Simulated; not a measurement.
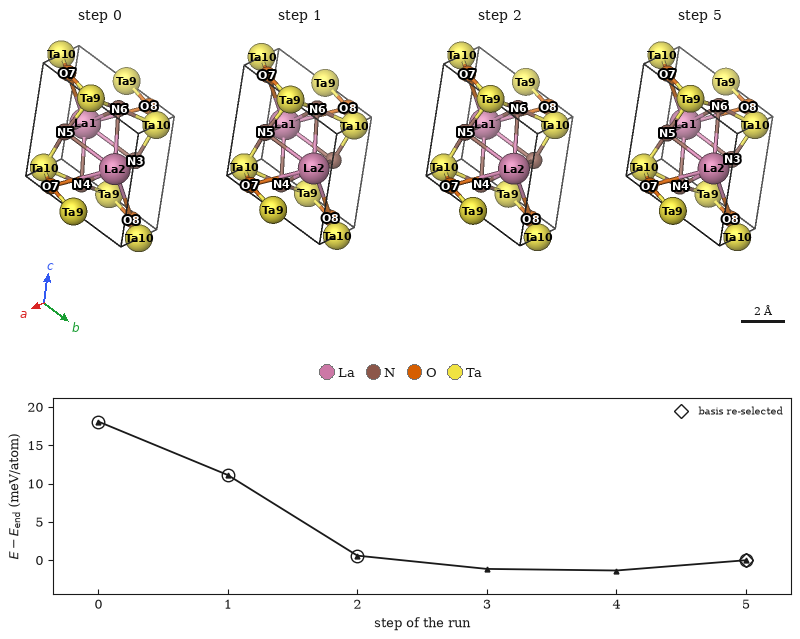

Frames of a relaxation of crystalline LaTaN2O (set up in C2/m) (coarse preliminary run), marked on the history of the run. Style: ball-and-stick. Shown: the cell of the calculation, slightly off an axis.

Level of theory: DFT PBEsol, scalar-relativistic, plane waves, PAW.

The input:
```yaml
crystal:
  lattice:
    - [3.99668536, -4.04880595, 0.0]
    - [3.99668536, 4.04880595, 0.0]
    - [-3.9708187, 0.0, 4.16385391]
  atoms:
    - { symbol: La, position: [0.249566, 0.249566, 0.506906] }
    - { symbol: La, position: [0.750434, 0.750434, 0.493094] }
    - { symbol: "N", position: [0.2312, 0.7688, 0.5] }
    - { symbol: "N", position: [0.325549, 0.325549, 0.031479] }
    - { symbol: "N", position: [0.7688, 0.2312, 0.5] }
    - { symbol: "N", position: [0.674451, 0.674451, 0.968521] }
    - { symbol: O, position: [0.810894, 0.189106, 0.0] }
    - { symbol: O, position: [0.189106, 0.810894, 0.0] }
    - { symbol: Ta, position: [0.0, 0.5, 0.0] }
    - { symbol: Ta, position: [0.5, 0.0, 0.0] }
basis:
  ecutwfc: 420
kpoints:
  mp_grid: { grid: [4, 4, 6] }
hamiltonian:
  xc: pbesol
scf:
  occupations: { method: gaussian, width: 0.1 }
output:
  forces: true
  stress: true
  eigenvalues: true
relax:
  adjacent_minimum: "off"
  f_tol: 0.05
  max_steps: 80
  cell: { stress_tol: 0.5 }
```

Command:
```bash
dft run input.yaml --threads 8 --pin off --max-ram 14336MiB --backend cpu --events-out ev --progress --plain --runs-dir out
```

Describe the path.

Answer. Over 4 accepted moves (5 points after the start) the energy falls by 18.1 meV per atom. Largest force component: 0.091 eV/Å at the start, 0.01 eV/Å at the end. The pressure goes from −8.82 to −0.22 GPa. The SCF was repeated once at an unchanged geometry on a basis and grid sized afresh for the cell, which shifted the energy by 1.3 meV per atom at most. The largest moves relative to the cell, 0.15 Å, are those of N3 and N5. N3 goes along [1 −1 0]. Largest moves by element: N 0.15 Å, La 0.03 Å, O 0.03 Å. Ta stays in place. The volume changes by −4.1 %, with a = b 5.689 → 5.597 Å (−1.6 %), c 5.754 → 5.695 Å (−1.0 %), γ 90.7° → 90.9°. Some distances before and after: La1–N3 2.976 → 2.802 Å, La1–N4 2.636 → 2.507 Å, La1–N6 3.328 → 3.233 Å, La1–N3 (another image) 2.716 → 2.795 Å. Among the angles between lasting bonds that change: Ta9–N3–Ta10 171.6° → 179.8°, La2–N4–La2 171.5° → 166.2°, La1–N4–La2 90.7° → 85.6°. The space group (tolerance 0.01 Å) goes from C2/m (No. 12) to Fmmm (No. 69). Energy changes below include the shifts from bases selected anew. From step 0 to 1: O atoms move most (0.05 Å), volume −7.3 %, energy −7.0 meV per atom. From step 1 to 2: N atoms move most (0.03 Å), volume +3.7 %, energy −10.5 meV per atom. From step 2 to 5: N atoms move most (0.13 Å), volume −0.3 %, energy −0.6 meV per atom.

```json
{"step": "0", "E − E(0), meV/atom": "0.00", "largest force component, eV/Å": "0.0906", "pressure, GPa": "-8.82", "volume, Å³/atom": "13.476", "note": ""}
{"step": "1", "E − E(0), meV/atom": "-6.98", "largest force component, eV/Å": "0.1519", "pressure, GPa": "8.35", "volume, Å³/atom": "12.489", "note": ""}
{"step": "2", "E − E(0), meV/atom": "-17.50", "largest force component, eV/Å": "0.1434", "pressure, GPa": "-0.45", "volume, Å³/atom": "12.952", "note": ""}
{"step": "3", "E − E(0), meV/atom": "-19.23", "largest force component, eV/Å": "0.0462", "pressure, GPa": "0.05", "volume, Å³/atom": "12.920", "note": ""}
{"step": "4", "E − E(0), meV/atom": "-19.44", "largest force component, eV/Å": "0.0099", "pressure, GPa": "-0.02", "volume, Å³/atom": "12.919", "note": ""}
{"step": "5", "E − E(0), meV/atom": "-18.10", "largest force component, eV/Å": "0.0102", "pressure, GPa": "-0.22", "volume, Å³/atom": "12.919", "note": "same geometry, new basis"}
```

The PBEsol cell relaxation behind this (10 atoms in its input) took 16 s on 8 threads of Arm Neoverse V1, with a peak memory of 0.82 GiB. The host was shared, and the program was a development build.
